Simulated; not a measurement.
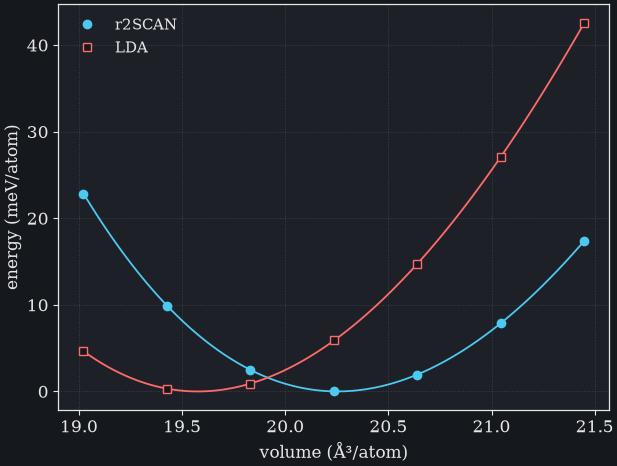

The plot gives the computed energy against volume, with one curve for each functional, for GaP (space group P6_3mc).

Calculation: plane-wave DFT, no spin polarisation; energies at scaled volumes of the given cell, shape and fractions fixed, counted from the fit's minimum, third-order Birch-Murnaghan fit. All runs: no spin polarisation.

k mesh 8×8×4; occupations Fermi–Dirac; smearing width 0.05 eV; potentials built-in PAW.

Settings that differ: r2SCAN: density cutoff 2000 eV, wave cutoff 500 eV; LDA: density cutoff 1680 eV, wave cutoff 420 eV.

**Order the curves by fitted equilibrium volume, smallest first.**

LDA 19.576, r2SCAN 20.253 Å³/atom.

**Order the curves by fitted bulk modulus, smallest first.**

r2SCAN 87.4, LDA 90.0 GPa.

Limits of the calculation: the atomic fractions, and in a volume scan the shape, are frozen while scaling, which makes layered, chain and framework solids too stiff.

Timing: 16 timed runs behind this (inputs of 4 atoms) needed 2.8 to 51 s of wall time each (median 6.1 s), on one thread of Intel Xeon at 2.3 GHz. The hosts were shared, so the times are rough. The program was a development build.
